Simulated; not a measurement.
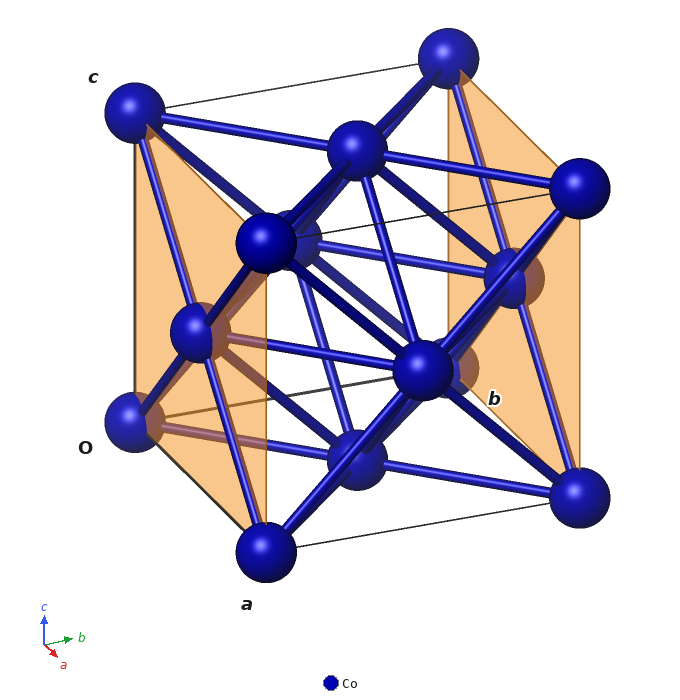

Every member of one family of equally spaced planes, hx + ky + lz = a whole number, that cuts the unit cell is shaded (one member passes through the origin O). Crystal: Co, the input geometry of an electronic-structure calculation (not necessarily at equilibrium). The drawing is computed from the coordinates (standard cell, symmetry found to 0.002 Å).

a = 3.602 Å, b = 3.602 Å, c = 3.602 Å, α = 90.00°, β = 90.00°, γ = 90.00°.

What are the Miller indices?

Answer. (0 1 0); the opposite sign names the same planes. The member next to the origin meets the axes a never, b at 1, c never.

What is the spacing?

Answer. d = 3.602 Å.

Which atoms of the cell lie in these planes (within 0.03 Å)?

Answer. 2 of the 4 Co.

The space group is Fm-3m (No. 225). How many reflections hkl are equivalent to this one (itself included), and does it occur?

Answer. 6 reflections are equivalent in the Laue class m-3m. The reflection is systematically absent, by the centring.

The calculation behind this (2 atoms in its input) took 12 s on 2 threads (processor not recorded). The program was a development build.
